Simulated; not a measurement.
## ZnS: geometry relaxation (part 2 of 3)

Continued. System: ZnS (slab, 16 atoms in the cell). Method: DFT PBE+D3(BJ), scalar-relativistic, plane waves, PAW, no spin polarisation; cutoff 420 eV, 2×3×1 k-mesh, Gaussian smearing of 0.05 eV. The structure derives from an entry of the Crystallography Open Database. The input holds or restrains some coordinates. It belongs to a series of runs on one base structure; here: clean slab, lower planes held.

Geometry of the input (Å; fractional positions):
```
7.5879  0.0000  0.0000
0.0000  6.2355  0.0000
0.0000  0.0000  20.3809
Zn 0.5000  0.9944  0.3925
Zn 0.0000  0.9944  0.3925
S  0.5000  0.6206  0.3925
S  0.0000  0.6206  0.3925
Zn 0.7500  0.4944  0.4463
Zn 0.2500  0.4944  0.4463
S  0.7500  0.1206  0.4463
S  0.2500  0.1206  0.4463
Zn 0.7500  0.9944  0.5537
Zn 0.2500  0.9944  0.5537
S  0.7500  0.6206  0.5537
S  0.2500  0.6206  0.5537
Zn 0.0000  0.4944  0.6075
Zn 0.5000  0.4944  0.6075
S  0.0000  0.1206  0.6075
S  0.5000  0.1206  0.6075
```

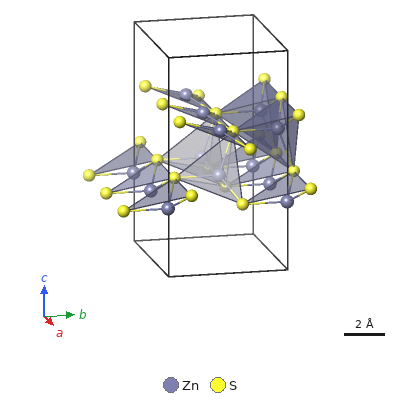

The geometry at step 5 of the log (polyhedral view of the cell of the calculation, with the vacuum cut short, seen slightly off an axis; polyhedra are completed across the faces of the cell).

The program's output, continued
```
SCF iter   1: F=—  HF=-33782.019233 eV  |F-HF|=—  |Δ(HF+E_count)|=         —  Δρ=3.17e-3  dr2=8.91e-2  ethr=7.11e-4  p=-0.117 e·Å  D=-2.19e-2 V/Å  ΔV_dip=0.45 eV  dr2_dipole=1.97e-4  V_vac-E_F(+/−)=4.79/4.34 eV  ⟨swp⟩=4.2  Hψ=1212  notcnv=0  defer=35
efield: sawtooth ramp at fractional position 0.9800 (handed on by an earlier solve), width 0.0400; the density the first Hamiltonian is built on has a dipole p = -0.117 e·Å; the dipole correction subtracts the counter field D = -2.19e-2 V/Å, which shifts the + side's vacuum level by +0.45 eV against the − side's; the planar-averaged density in the ramp window peaks in size at 1.4e-6 e/Å³
preconditioner: auto → Resta (q_TF=auto, 1.987 Å⁻¹)  ε∞=3.0  [insulator: Δε(μ)=1.662 eV  Ē_g=10.057 eV  σ=0.050 eV  W_gap=1.00  n_scr=118 (ndim 8)  ℏωp=14.3 eV  f_vac=0.633  D(μ)=0.00/eV (n_scr^D=0)  ε∞_Penn≈3.0  vacuum switching on, ρ_ref=7.3e-3 e/Å³]
SCF iter   2: F=—  HF=-33782.006237 eV  |F-HF|=—  |Δ(HF+E_count)|=   1.30e-2  Δρ=1.70e-3  dr2=2.09e-2  ethr=6.19e-5  p=-0.125 e·Å  D=-2.35e-2 V/Å  ΔV_dip=0.48 eV  dr2_dipole=6.94e-5  V_vac-E_F(+/−)=4.83/4.35 eV  ⟨swp⟩=2.0  Hψ=476  notcnv=0  defer=36
SCF iter   3: F=—  HF=-33782.006065 eV  |F-HF|=—  |Δ(HF+E_count)|=   1.72e-4  Δρ=4.71e-4  dr2=2.07e-3  ethr=1.45e-5  p=-0.136 e·Å  D=-2.55e-2 V/Å  ΔV_dip=0.52 eV  dr2_dipole=1.81e-5  V_vac-E_F(+/−)=4.87/4.35 eV  ⟨swp⟩=2.0  Hψ=584  notcnv=0  defer=36
SCF iter   4: F=—  HF=-33782.005711 eV  |F-HF|=—  |Δ(HF+E_count)|=   3.54e-4  Δρ=2.56e-4  dr2=4.03e-4  ethr=1.44e-6  p=-0.139 e·Å  D=-2.62e-2 V/Å  ΔV_dip=0.53 eV  dr2_dipole=1.85e-6  V_vac-E_F(+/−)=4.89/4.35 eV  ⟨swp⟩=2.0  Hψ=574  notcnv=0  defer=36
SCF iter   5: F=—  HF=-33782.005585 eV  |F-HF|=—  |Δ(HF+E_count)|=   1.26e-4  Δρ=5.33e-5  dr2=3.34e-5  ethr=2.80e-7  p=-0.141 e·Å  D=-2.65e-2 V/Å  ΔV_dip=0.54 eV  dr2_dipole=1.08e-7  V_vac-E_F(+/−)=4.89/4.35 eV  ⟨swp⟩=2.0  Hψ=579  notcnv=0  defer=36
SCF iter   6: F=-33782.005603 eV  HF=-33782.005604 eV  |F-HF|=1.22e-6  |Δ(HF+E_count)|=   1.88e-5  Δρ=1.90e-5  dr2=5.57e-6  ethr=1.28e-8  p=-0.142 e·Å  D=-2.66e-2 V/Å  ΔV_dip=0.54 eV  dr2_dipole=5.83e-7  V_vac-E_F(+/−)=4.90/4.35 eV  ⟨swp⟩=19.8  Hψ=3963  notcnv=0
SCF 4 converged in 6 iterations: F = -33782.005603 eV  dr2 = 5.57e-6
relax step   4: F+E_penalty+E_count = -33782.00560271 eV  Δ(F+E_penalty+E_count) = -6.046e-2 eV  max|allowed force component| = 6.594e-2 eV/Å  Δτ_max = 0.1777 Å  (6 SCF iters, dr2 threshold 1.84e-5 eV, accepted)
SCF iter   1: F=—  HF=-33782.008195 eV  |F-HF|=—  |Δ(HF+E_count)|=         —  Δρ=6.63e-4  dr2=3.44e-3  ethr=2.34e-5  p=-0.142 e·Å  D=-2.66e-2 V/Å  ΔV_dip=0.54 eV  dr2_dipole=3.91e-5  V_vac-E_F(+/−)=4.89/4.35 eV  ⟨swp⟩=3.0  Hψ=826  notcnv=0  defer=38
efield: sawtooth ramp at fractional position 0.9800 (handed on by an earlier solve), width 0.0400; the density the first Hamiltonian is built on has a dipole p = -0.142 e·Å; the dipole correction subtracts the counter field D = -2.66e-2 V/Å, which shifts the + side's vacuum level by +0.54 eV against the − side's; the planar-averaged density in the ramp window peaks in size at 1.3e-6 e/Å³
preconditioner: auto → Resta (q_TF=auto, 1.987 Å⁻¹)  ε∞=3.0  [insulator: Δε(μ)=1.670 eV  Ē_g=10.071 eV  σ=0.050 eV  W_gap=1.00  n_scr=118 (ndim 8)  ℏωp=14.3 eV  f_vac=0.631  D(μ)=0.00/eV (n_scr^D=0)  ε∞_Penn≈3.0  vacuum switching on, ρ_ref=7.4e-3 e/Å³]
SCF iter   2: F=—  HF=-33782.007744 eV  |F-HF|=—  |Δ(HF+E_count)|=   4.51e-4  Δρ=3.53e-4  dr2=8.10e-4  ethr=2.39e-6  p=-0.145 e·Å  D=-2.73e-2 V/Å  ΔV_dip=0.56 eV  dr2_dipole=6.80e-8  V_vac-E_F(+/−)=4.91/4.35 eV  ⟨swp⟩=2.0  Hψ=444  notcnv=0  defer=38
SCF iter   3: F=—  HF=-33782.007721 eV  |F-HF|=—  |Δ(HF+E_count)|=   2.23e-5  Δρ=9.85e-5  dr2=1.24e-4  ethr=5.63e-7  p=-0.145 e·Å  D=-2.71e-2 V/Å  ΔV_dip=0.55 eV  dr2_dipole=1.59e-5  V_vac-E_F(+/−)=4.91/4.35 eV  ⟨swp⟩=2.0  Hψ=570  notcnv=0  defer=38
SCF iter   4: F=—  HF=-33782.007696 eV  |F-HF|=—  |Δ(HF+E_count)|=   2.54e-5  Δρ=3.63e-5  dr2=8.82e-6  ethr=8.63e-8  p=-0.147 e·Å  D=-2.76e-2 V/Å  ΔV_dip=0.56 eV  dr2_dipole=5.56e-10  V_vac-E_F(+/−)=4.91/4.35 eV  ⟨swp⟩=2.0  Hψ=585  notcnv=0  defer=38
SCF iter   5: F=—  HF=-33782.007613 eV  |F-HF|=—  |Δ(HF+E_count)|=   8.33e-5  Δρ=1.17e-5  dr2=1.41e-6  ethr=6.12e-9  p=-0.147 e·Å  D=-2.76e-2 V/Å  ΔV_dip=0.56 eV  dr2_dipole=2.15e-8  V_vac-E_F(+/−)=4.91/4.35 eV  ⟨swp⟩=2.0  Hψ=582  notcnv=0  defer=38
SCF iter   6: F=—  HF=-33782.007613 eV  |F-HF|=—  |Δ(HF+E_count)|=   3.98e-7  Δρ=4.36e-6  dr2=1.95e-7  ethr=9.80e-10  p=-0.147 e·Å  D=-2.76e-2 V/Å  ΔV_dip=0.56 eV  dr2_dipole=1.73e-8  V_vac-E_F(+/−)=4.91/4.35 eV  ⟨swp⟩=2.0  Hψ=586  notcnv=0  defer=38
SCF iter   7: F=-33782.007613 eV  HF=-33782.007613 eV  |F-HF|=2.84e-9  |Δ(HF+E_count)|=   1.97e-7  Δρ=1.31e-6  dr2=3.19e-8  ethr=6.94e-11  p=-0.147 e·Å  D=-2.76e-2 V/Å  ΔV_dip=0.56 eV  dr2_dipole=9.45e-10  V_vac-E_F(+/−)=4.91/4.35 eV  ⟨swp⟩=18.2  Hψ=2937  notcnv=0
SCF 5 converged in 7 iterations: F = -33782.007613 eV  dr2 = 3.19e-8
relax step   5: F+E_penalty+E_count = -33782.00761324 eV  Δ(F+E_penalty+E_count) = -2.011e-3 eV  max|allowed force component| = 1.567e-2 eV/Å  Δτ_max = 0.0282 Å  (7 SCF iters, accepted)
```

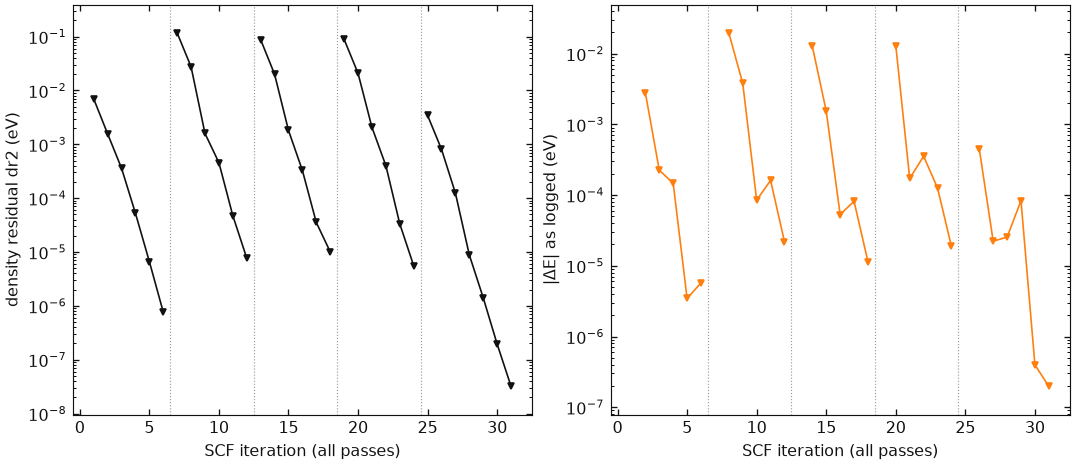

Convergence of the self-consistent field: density residual dr2 and size of the energy change against the SCF iteration. The dotted lines part the SCF passes of the relaxation: geometry steps, rejected trials and re-solves on a re-selected basis. The 5 passes take 6 to 7 iterations each, 31 in all.

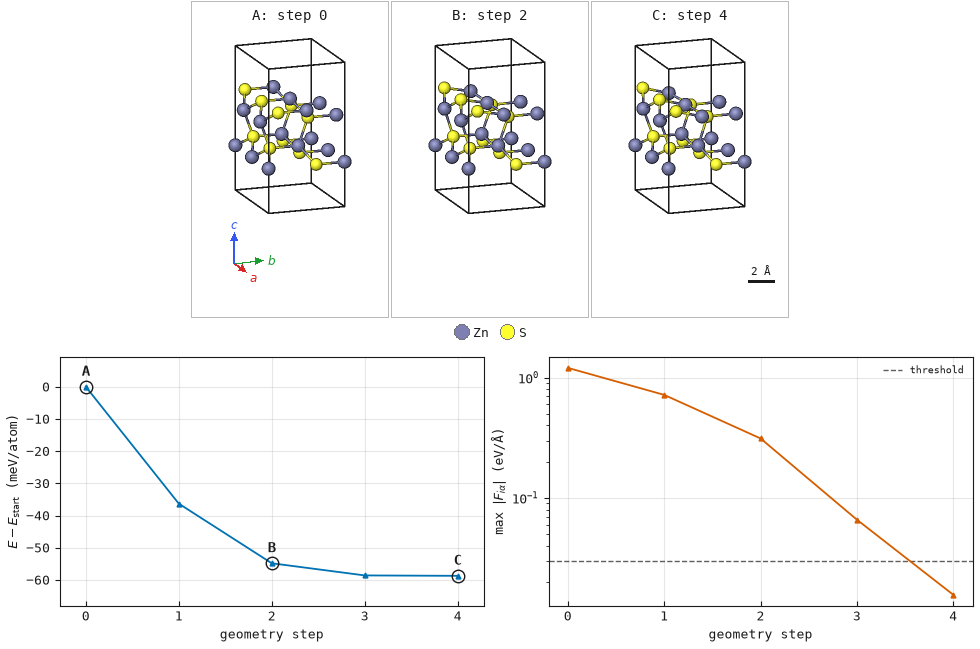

Frames of the restrained relaxation (ball-and-stick view of the cell of the calculation, with the vacuum cut short (origin shifted), seen slightly off an axis) above the curves, on which the letters mark them (the first geometry is step 0 here and step 1 in the log).

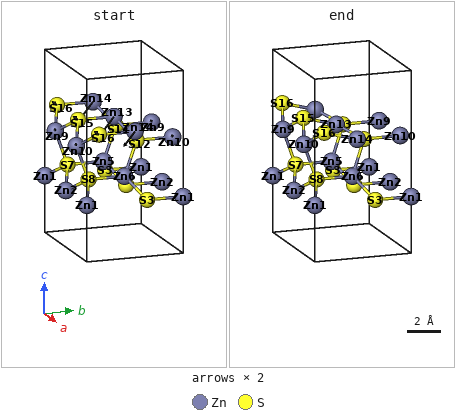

Before (left) and after (right) the restrained relaxation, at one scale (ball-and-stick view of the cell of the calculation, with the vacuum cut short (origin shifted), seen slightly off an axis). The black arrows give the displacements, magnified 2 times. After 4 geometry steps the energy has fallen by 58.7 meV per atom. Largest force component left free by the constraints: 1.2 eV/Å at the start, 0.016 eV/Å at the end. The largest moves, 0.59 Å, are those of Zn13 and Zn14. Largest moves by element: Zn 0.59 Å, S 0.22 Å. The cell doesn't change. Among the contacts that change: Zn13–S15 2.331 → 2.210 Å, S7–Zn9 2.328 → 2.429 Å, S11–Zn13 2.328 → 2.268 Å, Zn5–S11 2.328 → 2.383 Å. Among the angles that change: Zn6–S12–Zn13 109.2° → 94.9°, S11–Zn14–S16 109.8° → 122.5°, Zn9–S16–Zn14 109.8° → 97.9°. (Atoms are counted from 1 in the order of the input.)

```
SCF converged after 7 iterations
Free energy (F): -33782.007613 eV
Harris-Foulkes:  -33782.007613 eV  (|F-HF|=2.84e-9)
Internal energy: -33782.007613 eV  (E = F + TS)
E sigma→0 (E₀):  -33782.007613 eV
Fermi energy:    -0.903943 eV
Dipole field:    D = -0.027594 V/Å  (p = -0.147048 e·Å, saw-weighted, corrected)
Work function:   Φ+ = 4.9148 eV   Φ− = 4.3525 eV
Levels:          The Fermi level and band energies are counted from a zero that moves with the ramp; work functions are not
--- Per-component energies (eV) ---
  E_band       = -1056.413657
  E_kinetic    = 1900.379651
  E_local      = -83572.792902  (includes V_loc(G=0)·N_el)
  E_nonlocal   = 5141.665742
  E_hartree    = 39900.962042
  E_xc         = -1871.090690
  E_vxc        = -1110.373126  (∫ρ·V_xc dr)
  E_paw        = -19427.066737  (= ΣΔE_a)
  E_vpaw       = -3217.071166  (= ΣTr[D̂ρ^β])
  E_aug_tail   = -0.002905  (compensation charges beyond the density's cutoff)
  E_efield     = 0.002029  (sawtooth field / dipole correction)
  E_vefield    = -0.163842  (∫n·V_field dr)
  E_ewald      = 24149.416274
  E_disp       = -3.480118  (pairwise vdW)
  E_smearing   = -0.000000  (= −TS)
  E_closure    = -0.000000  (closes the sum)
  Σ components = -33782.007613   (vs F -33782.007613, Δ=0.00e0)
--- Forces (eV/Å), atoms counted from 1 ---
  atom   1  Zn     0.00000000    -0.94891439     1.21597445
  atom   2  Zn     0.00000000    -0.94891439     1.21597445
  atom   3  S      0.00000000     0.26008490    -0.33809434
  atom   4  S      0.00000000     0.26008490    -0.33809434
  atom   5  Zn     0.00000000     0.58462824    -0.32526175
  atom   6  Zn     0.00000000     0.58462824    -0.32526175
  atom   7  S      0.00000000     0.10553050    -0.55222917
  atom   8  S      0.00000000     0.10553050    -0.55222917
  atom   9  Zn     0.00000000    -0.01487009     0.00710011
  atom  10  Zn     0.00000000    -0.01487009     0.00710011
  atom  11  S     -0.00000000     0.01566767    -0.00255140
  atom  12  S     -0.00000000     0.01566767    -0.00255140
  atom  13  Zn     0.00000000    -0.00579344     0.00155549
  atom  14  Zn     0.00000000    -0.00579344     0.00155549
  atom  15  S      0.00000000     0.00369765    -0.00651153
  atom  16  S      0.00000000     0.00369765    -0.00651153
  max |Σ_I F_I| component: 6.21e-5 eV/Å
--- Band table (eV) ---
  k-point 0: bands = ["-14.8887", "-14.4232", "-14.3352", "-14.0231", "-13.6972", "-13.5008", "-13.2642", "-13.0470", "-8.4817", "-8.4554", "-8.4294", "-8.3781", "-8.3540", "-8.3322", "-8.2778", "-8.2739", "-8.2516", "-8.1993", "-8.1837", "-8.1824", "-8.1657", "-8.1639", "-8.1442", "-8.1219", "-8.1153", "-8.0952", "-8.0795", "-8.0558", "-7.9294", "-7.8806", "-7.8426", "-7.7890", "-7.7858", "-7.7767", "-7.7613", "-7.7368", "-7.6654", "-7.6624", "-7.6284", "-7.6258", "-7.6208", "-7.5900", "-7.4843", "-7.4695", "-7.4668", "-7.4511", "-7.4356", "-7.3767", "-6.9183", "-6.3139", "-6.3128", "-6.1486", "-6.1461", "-5.4827", "-5.3600", "-5.2082", "-4.6401", "-4.5429", "-4.1580", "-4.0445", "-3.8281", "-3.7299", "-3.1724", "-3.1237", "-3.0001", "-2.9927", "-2.8702", "-2.4601", "-2.4343", "-2.1891", "-2.1070", "-1.7400", "-0.0679", "0.6280", "1.2018", "1.9484", "2.0158", "2.2035", "2.4298", "2.6939", "2.8202", "3.0832", "3.1709", "3.5299", "3.5844", "3.8265", "4.1912", "4.3997"]
  k-point 1: bands = ["-14.7275", "-14.4573", "-14.2542", "-14.0924", "-13.7985", "-13.4887", "-13.3516", "-13.0315", "-8.4853", "-8.4637", "-8.4535", "-8.4190", "-8.4083", "-8.3293", "-8.3276", "-8.3229", "-8.2789", "-8.2340", "-8.2269", "-8.1606", "-8.1536", "-8.1434", "-8.1393", "-8.1238", "-8.1179", "-8.0974", "-8.0772", "-8.0625", "-7.9438", "-7.9112", "-7.8599", "-7.8523", "-7.7958", "-7.7894", "-7.7714", "-7.7654", "-7.7283", "-7.7250", "-7.7212", "-7.6441", "-7.6393", "-7.5978", "-7.5166", "-7.5061", "-7.4994", "-7.4878", "-7.4463", "-7.3974", "-6.6305", "-6.5362", "-6.3143", "-6.1035", "-6.0762", "-5.7970", "-5.1990", "-4.2861", "-4.2845", "-4.0490", "-3.7833", "-3.7588", "-3.5403", "-3.4811", "-3.3801", "-3.2140", "-3.0940", "-3.0536", "-2.9511", "-2.6897", "-2.4222", "-2.3922", "-2.2462", "-2.0135", "0.4078", "0.5254", "1.5424", "1.9124", "1.9371", "2.0194", "2.1775", "2.7553", "2.7738", "2.7792", "3.0597", "3.5540", "3.6266", "3.7637", "3.8512", "4.0084"]
```

Time and hardware: a run of the PBE+D3(BJ) relaxation behind this (16 atoms in its input) needed 79 s of wall time on 4 threads of Intel Xeon at 2.7 GHz, with a peak memory of 1.6 GiB. Command: `dft run input.yaml --threads 4 --pin off --max-ram 10240MiB --backend cpu --events-out ev --progress --plain --runs-dir out`. The host was shared with other jobs. The program was a development build.
